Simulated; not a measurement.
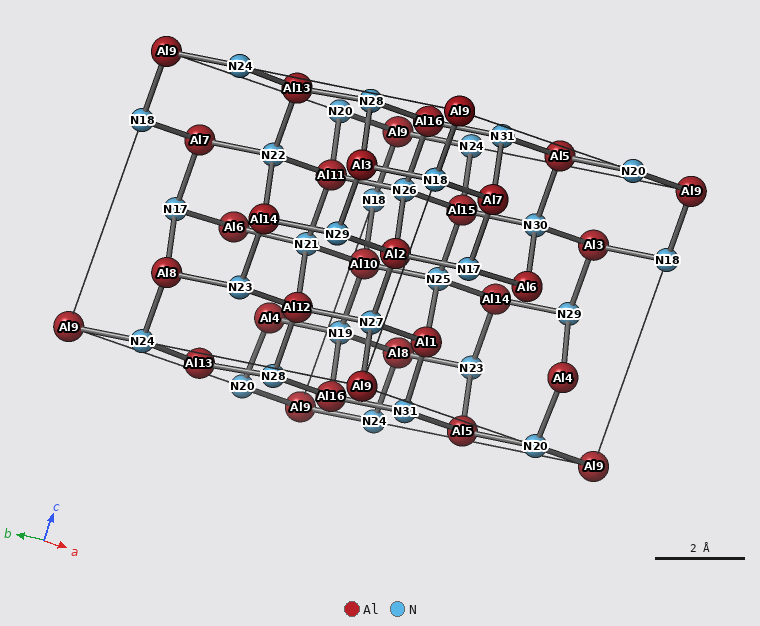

Fig. 1: The structure as given in the input (ball-and-stick view of the cell of the calculation, seen at an oblique angle; atoms are numbered from 1 in the order of the input). An atom can appear more than once, as a periodic image. Near neighbours in the periodic cell (some may lie outside the picture): Al has 3 N at 1.87 to 1.90 Å; Al has 4 N at 1.90 to 1.92 Å; N has 4 Al at 1.87 to 1.92 Å.

**Al₁₆N₁₅: a changed input and its effect**

System: Al₁₆N₁₅ (defect cell, 31 atoms in the cell, total charge +2).
Method of the first run: DFT PBE, scalar-relativistic, plane waves, PAW, spin-polarised.

The structure derives from a Materials Project entry. Text and figures count atoms from 1; the logs count them from 0 in places.

### The input, the first run
```yaml
crystal:
  lattice:
    - [-4.4031742015, 4.4031742015, -4.4031742015]
    - [4.4031742015, -4.4031742015, -4.4031742015]
    - [-4.4031742015, -4.4031742015, 4.4031742015]
  atoms:
    - { symbol: Al, position: [0.4997674534, 0.2582006138, 0.2498072943], spin: 0.25 }
    - { symbol: Al, position: [0.2511156974, 0.2505131903, 0.5007564688] }
    - { symbol: Al, position: [-0.0003745754, 0.249043082, 0.749801856] }
    - { symbol: Al, position: [0.7610360041, -0.0003881029, 0.2529472575], spin: 0.25 }
    - { symbol: Al, position: [0.7506245349, 0.2504675644, 0.0012377591] }
    - { symbol: Al, position: [0.496800368, -0.0022058666, 0.507184873], spin: 0.25 }
    - { symbol: Al, position: [0.2495677631, -5.54315e-05, 0.7506787577] }
    - { symbol: Al, position: [0.000562714, 0.7493672418, 0.2501699477] }
    - { symbol: Al, position: [1.0005422793, 0.9999213036, 0.9996572096] }
    - { symbol: Al, position: [0.7505703828, 0.7508621941, 0.5007222644] }
    - { symbol: Al, position: [0.5001031379, 0.7494215597, 0.7507327175] }
    - { symbol: Al, position: [0.2495338567, 0.500443872, 0.2501891914] }
    - { symbol: Al, position: [0.2438474465, 0.7440819434, -0.0072562032], spin: 0.25 }
    - { symbol: Al, position: [-0.0003963618, 0.4994995969, 0.499245236] }
    - { symbol: Al, position: [0.749076512, 0.4994322122, 0.7497231404] }
    - { symbol: Al, position: [0.5000234021, 0.5003988422, -0.0003555528] }
    - { symbol: "N", position: [0.2503926679, -4.70638e-05, 0.4992259275] }
    - { symbol: "N", position: [8.80813e-05, -7.66454e-05, 0.750137917] }
    - { symbol: "N", position: [0.7491553903, 0.7502187908, 0.2502030955] }
    - { symbol: "N", position: [0.7491046084, -8.2302e-05, 0.0005252608] }
    - { symbol: "N", position: [0.5001134205, 0.7502560998, 0.4992939839] }
    - { symbol: "N", position: [0.2510150583, 0.7509188647, 0.7514814931] }
    - { symbol: "N", position: [0.0001187231, 0.5000071509, 0.2502975366] }
    - { symbol: "N", position: [0.0013161135, 0.7508799609, 0.0011732227] }
    - { symbol: "N", position: [0.7496829319, 0.4985329207, 0.4997909415] }
    - { symbol: "N", position: [0.5000449874, 0.4999160742, 0.7501988267] }
    - { symbol: "N", position: [0.2503522865, 0.2490293147, 0.2502265463] }
    - { symbol: "N", position: [0.2511078565, 0.5013555341, 0.0012429533] }
    - { symbol: "N", position: [-0.0011659174, 0.249638524, 0.4998732542] }
    - { symbol: "N", position: [0.7497667272, 0.2496107292, 0.7489460609] }
    - { symbol: "N", position: [0.5000107551, 0.2489853975, 0.0004775456] }
  host:
    lattice:
      - [0.0, 2.2015871008, 2.2015871008]
      - [2.2015871008, 0.0, 2.2015871008]
      - [2.2015871008, 2.2015871008, 0.0]
    atoms:
      - { symbol: Al, position: [0.0, 0.0, 0.0] }
      - { symbol: "N", position: [0.75, 0.75, 0.75] }
total_charge: 2
basis:
  ecutwfc: 420
  xc_grid: 2
kpoints:
  mp_grid: { grid: [2, 2, 2], shift: [0.5, 0.5, 0.5] }
hamiltonian:
  xc: pbe
scf:
  occupations: { method: gaussian, width: 0.01 }
output:
  forces: true
  stress: false
  eigenvalues: true
  populations: true
  charged_corrections:
    defect_position: [0.5, 0.0, 0.25]
    epsilon: [[8.6591, 0.0, 0.0], [0.0, 8.6591, 0.0], [0.0, 0.0, 8.6591]]
  write_density: true
  write_potential: true
  elf: true
  volumetric_format: npy
magnetization:
  spin_polarized: true
relax:
  adjacent_minimum: "off"
  f_tol: 0.025
  max_steps: 45
```

Command:
```bash
dft run input.yaml --threads 4 --pin off --max-ram 10240MiB --backend cpu --events-out ev --progress --plain --runs-dir out
```

Hardware: 4 threads of Arm Neoverse V1, 24 GiB of memory available, shared host.

### Output, shortened to warnings, some set-up lines, iterations and results (the first run)
```
Basis set: ecut = 420 eV, 6699 PW (Γ), exchange–correlation on 108×108×108 points (8 copies of the dense FFT grid, shifted against one another)
Symmetry: 1 space group operations
k-points: 4 of 8 (time reversal used)
Initial density: superposition of atomic densities (chi_scale 0.1, normalization cell, long waves kept (reshape's long-wave potential 0.13 eV rms))
[...]
SCF iter   1: F=—  HF=-14444.219569 eV  |F-HF|=—  |Δ(HF+E_count)|=         —  Δρ=7.66e-2 (↑7.66e-2 ↓7.60e-2)  dr2=1.03e2  dr2_m=3.89e-2  M=1.000 μB ∫|m|=1.016 μB  β_m=0.30  …
SCF iter   2: F=—  HF=-14420.505202 eV  |F-HF|=—  |Δ(HF+E_count)|=    2.37e1  Δρ=3.35e-2 (↑3.35e-2 ↓3.30e-2)  dr2=2.13e1  dr2_m=2.09e-2  M=1.000 μB ∫|m|=1.012 μB  β_m=0.30  …
SCF iter   3: F=—  HF=-14415.238692 eV  |F-HF|=—  |Δ(HF+E_count)|=    5.27e0  Δρ=1.76e-2 (↑1.71e-2 ↓1.76e-2)  dr2=2.13e0  dr2_m=9.89e-3  M=1.000 μB ∫|m|=1.012 μB  β_m=0.30  …
SCF iter   4: F=—  HF=-14414.915203 eV  |F-HF|=—  |Δ(HF+E_count)|=   3.23e-1  Δρ=3.66e-3 (↑3.53e-3 ↓3.66e-3)  dr2=1.15e-1  dr2_m=6.36e-3  M=1.000 μB ∫|m|=1.005 μB  β_m=0.30  …
SCF iter   5: F=—  HF=-14414.945978 eV  |F-HF|=—  |Δ(HF+E_count)|=   3.08e-2  Δρ=1.77e-3 (↑1.77e-3 ↓1.57e-3)  dr2=1.22e-2  dr2_m=3.82e-3  M=1.000 μB ∫|m|=1.005 μB  β_m=0.30  …
[... 27 lines ...]
SCF iter   2: F=—  HF=-14415.442031 eV  |F-HF|=—  |Δ(HF+E_count)|=   9.97e-8  Δρ=4.10e-6 (↑3.65e-6 ↓4.10e-6)  dr2=2.39e-7  dr2_m=2.20e-9  M=1.000 μB ∫|m|=1.039 μB  β_m=0.45  …
SCF iter   3: F=-14415.442031 eV  HF=-14415.442031 eV  |F-HF|=3.57e-9  |Δ(HF+E_count)|=   5.80e-9  Δρ=1.79e-6 (↑1.67e-6 ↓1.79e-6)  dr2=5.16e-8  dr2_m=6.72e-10  M=1.000 μB …
SCF iter   4: F=-14415.442031 eV  HF=-14415.442031 eV  |F-HF|=4.97e-10  |Δ(HF+E_count)|=   6.98e-9  Δρ=3.29e-7 (↑2.72e-7 ↓3.29e-7)  dr2=1.31e-9  dr2_m=1.10e-11  M=1.000 μB …
SCF 4 converged in 4 iterations: F = -14415.442031 eV  dr2 = 1.31e-9
relax step   4: F+E_penalty+E_count = -14415.44203081 eV  Δ(F+E_penalty+E_count) = -3.422e-7 eV  max|allowed force component| = 1.275e-2 eV/Å  Δτ_max = 0.0000 Å  (4 SCF …
SCF converged after 4 iterations
Magnetization: 1.0000 μB (61.0000 up, 60.0000 down)
Absolute magnetization: 1.0413 μB (∫|ρ↑−ρ↓|, with the PAW one-centre terms)
Spin contamination: 0.0032 ħ² per cell (⟨S²⟩ above its minimum at these occupations)
Per-site moments (μB) at R_I (Å): [(0.009736909830386614, 0.7641367472251422), (0.0006684347697446801, 0.7781327533288833), (0.0006691607497965311, 0.7781626135256129), (0.009727902724669788, 0.7640966152546479), (0.0006689410175819061, 0.7781576255303493), (0.009731355246935441, …
Free energy (F): -14415.442031 eV
Harris-Foulkes:  -14415.442031 eV  (|F-HF|=4.97e-10)
Internal energy: -14415.442031 eV  (E = F + TS)
E sigma→0 (E₀):  -14415.442031 eV
Fermi energy:    7.772987 eV
--- Per-component energies (eV) ---
  E_band       = 178.212182
  E_kinetic    = 2373.748436
  E_local      = -3674.831612  (includes V_loc(G=0)·N_el)
  E_nonlocal   = 836.799509
  E_hartree    = 1304.546740
  E_xc         = -1543.792996
  E_vxc        = -1617.732347  (∫ρ·V_xc dr)
  E_paw        = -9391.092893  (= ΣΔE_a)
  E_vpaw       = -348.865124  (= ΣTr[D̂ρ^β])
  E_aug_tail   = 0.001437  (compensation charges beyond the density's cutoff)
  E_ewald      = -4320.820652
  E_smearing   = -0.000000  (= −TS)
  E_closure    = -0.000000  (closes the sum)
  E_deformation_potential = 32.977243  (in the stress; not in F)
  Σ components = -14415.442031   (vs F -14415.442031, Δ=0.00e0)
--- Forces (eV/Å), atoms counted from 1 ---
  atom   1  Al    -0.00673749     0.00647510     0.00707186
  atom   2  Al     0.01245991     0.00260277     0.01183929
[...]
```

The input of the second run differs as follows (lines with − go, lines with + come):
```diff
-  mp_grid: { grid: [2, 2, 2], shift: [0.5, 0.5, 0.5] }
+  mp_grid: { grid: [1, 1, 1], shift: [0.5, 0.5, 0.5] }
-  stress: false
-  populations: true
-  charged_corrections:
-    defect_position: [0.5, 0.0, 0.25]
-    epsilon: [[8.6591, 0.0, 0.0], [0.0, 8.6591, 0.0], [0.0, 0.0, 8.6591]]
-  write_density: true
-  write_potential: true
-  elf: true
-  volumetric_format: npy
```

What does this change do to the results?

The free energy of the second run is 33.6 meV per atom lower, which measures how much it depends on this numerical setting. The gap on the mesh goes from 0.90 to 1.11 eV. The SCF takes 28 iterations over all geometry steps against 29. The irreducible k-points go from 4 to 1. On the same kind of shared host the second run took about 0.15 times as long.

### Output, shortened to warnings, some set-up lines, iterations and results (the second run)
```
Basis set: ecut = 420 eV, 6699 PW (Γ), exchange–correlation on 108×108×108 points (8 copies of the dense FFT grid, shifted against one another)
Symmetry: 1 space group operations
k-points: 1
Initial density: superposition of atomic densities (chi_scale 0.1, normalization cell, long waves kept (reshape's long-wave potential 0.13 eV rms))
[...]
SCF iter   1: F=—  HF=-14444.587174 eV  |F-HF|=—  |Δ(HF+E_count)|=         —  Δρ=7.60e-2 (↑7.60e-2 ↓7.54e-2)  dr2=1.01e2  dr2_m=4.12e-2  M=1.000 μB ∫|m|=1.026 μB  β_m=0.30  …
SCF iter   2: F=—  HF=-14421.306840 eV  |F-HF|=—  |Δ(HF+E_count)|=    2.33e1  Δρ=3.29e-2 (↑3.29e-2 ↓3.25e-2)  dr2=2.04e1  dr2_m=2.26e-2  M=1.000 μB ∫|m|=1.026 μB  β_m=0.30  …
SCF iter   3: F=—  HF=-14416.282078 eV  |F-HF|=—  |Δ(HF+E_count)|=    5.02e0  Δρ=1.75e-2 (↑1.67e-2 ↓1.75e-2)  dr2=2.05e0  dr2_m=1.29e-2  M=1.000 μB ∫|m|=1.030 μB  β_m=0.30  …
SCF iter   4: F=—  HF=-14415.954566 eV  |F-HF|=—  |Δ(HF+E_count)|=   3.28e-1  Δρ=3.61e-3 (↑3.30e-3 ↓3.61e-3)  dr2=9.54e-2  dr2_m=7.82e-3  M=1.000 μB ∫|m|=1.033 μB  β_m=0.30  …
SCF iter   5: F=—  HF=-14415.985812 eV  |F-HF|=—  |Δ(HF+E_count)|=   3.12e-2  Δρ=1.75e-3 (↑1.75e-3 ↓1.65e-3)  dr2=9.97e-3  dr2_m=4.66e-3  M=1.000 μB ∫|m|=1.035 μB  β_m=0.30  …
[... 26 lines ...]
SCF iter   2: F=—  HF=-14416.483253 eV  |F-HF|=—  |Δ(HF+E_count)|=   1.05e-7  Δρ=3.71e-6 (↑3.71e-6 ↓3.61e-6)  dr2=2.16e-7  dr2_m=9.61e-10  M=1.000 μB ∫|m|=1.061 μB  β_m=0.43  …
SCF iter   3: F=-14416.483253 eV  HF=-14416.483253 eV  |F-HF|=1.51e-9  |Δ(HF+E_count)|=   3.00e-9  Δρ=1.64e-6 (↑1.57e-6 ↓1.64e-6)  dr2=5.07e-8  dr2_m=3.39e-10  M=1.000 μB …
SCF iter   4: F=-14416.483253 eV  HF=-14416.483253 eV  |F-HF|=1.07e-9  |Δ(HF+E_count)|=   8.46e-9  Δρ=3.79e-7 (↑3.61e-7 ↓3.79e-7)  dr2=1.83e-9  dr2_m=7.51e-12  M=1.000 μB …
SCF 4 converged in 4 iterations: F = -14416.483253 eV  dr2 = 1.83e-9
relax step   4: F+E_penalty+E_count = -14416.48325298 eV  Δ(F+E_penalty+E_count) = -3.376e-7 eV  max|allowed force component| = 2.326e-2 eV/Å  Δτ_max = 0.0000 Å  (4 SCF …
SCF converged after 4 iterations
Magnetization: 1.0000 μB (61.0000 up, 60.0000 down)
Absolute magnetization: 1.0645 μB (∫|ρ↑−ρ↓|, with the PAW one-centre terms)
Spin contamination: 0.0031 ħ² per cell (⟨S²⟩ above its minimum at these occupations)
Per-site moments (μB) at R_I (Å): [(0.009740904627403566, 0.7646212045769686), (0.0010199025643555938, 0.7794501282030851), (0.0010207166945476462, 0.7794865638365323), (0.009733581541382038, 0.7646035914967287), (0.0010205531090160442, 0.7794852594258395), (0.009737219816833316, …
Free energy (F): -14416.483253 eV
Harris-Foulkes:  -14416.483253 eV  (|F-HF|=1.07e-9)
Internal energy: -14416.483253 eV  (E = F + TS)
E sigma→0 (E₀):  -14416.483253 eV
Fermi energy:    7.874949 eV
--- Per-component energies (eV) ---
  E_band       = 173.240953
  E_kinetic    = 2370.177329
  E_local      = -3666.904894  (includes V_loc(G=0)·N_el)
  E_nonlocal   = 836.438331
  E_hartree    = 1299.410340
  E_xc         = -1543.150922
  E_vxc        = -1616.950592  (∫ρ·V_xc dr)
  E_paw        = -9390.590713  (= ΣΔE_a)
  E_vpaw       = -348.342941  (= ΣTr[D̂ρ^β])
  E_aug_tail   = 0.001434  (compensation charges beyond the density's cutoff)
  E_ewald      = -4321.864157
  E_smearing   = -0.000000  (= −TS)
  E_closure    = -0.000000  (closes the sum)
  E_deformation_potential = 32.977243  (in the stress; not in F)
  Σ components = -14416.483253   (vs F -14416.483253, Δ=0.00e0)
--- Forces (eV/Å), atoms counted from 1 ---
  atom   1  Al    -0.00924541     0.00921324     0.00959273
  atom   2  Al     0.01413993    -0.00088966     0.01392016
[...]
```

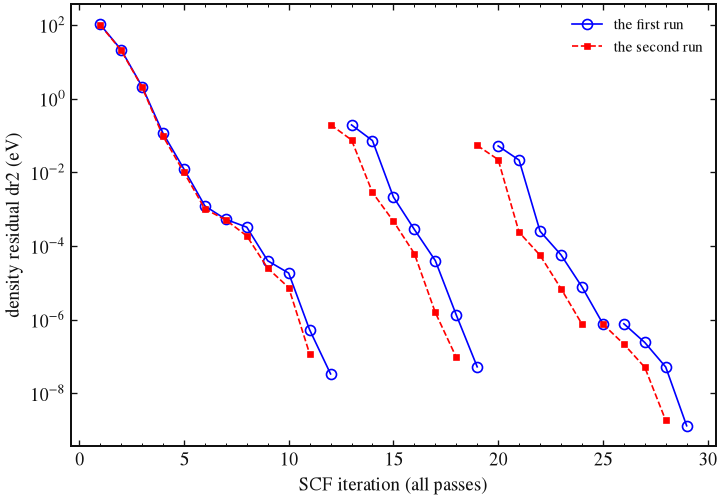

Fig. 2: Convergence of the two runs: density residual dr2 against the SCF iteration. A break in a curve parts two SCF passes. The first run takes 29 iterations in all, and the second run takes 28.

### The two runs side by side

| quantity | the first run | the second run |
| --- | --- | --- |
| outcome | converged | converged |
| free energy per atom (eV) | −465.0143 | −465.0478 |
| gap on the mesh (eV) | 0.90 | 1.11 |
| net moment of the cell (μB) | 1.00 | 1.00 |
| absolute moment of the cell (μB) | 1.04 | 1.06 |
| largest force (eV/Å) | 0.018 | 0.036 |
| SCF iterations | 29 | 28 |
| irreducible k-points | 4 | 1 |
| wall time (shared host) | 60 s | 8.9 s |

For both runs: The cell is charged and computed with a neutralising background, so its energy and pressure depend on the cell and aren't those of a real crystal. For the second run: These settings are looser than, or depart from, a standard set-up, so the numbers are not reference values for this system. The mesh needn't hold the band edges, so the true gap of this method can differ.
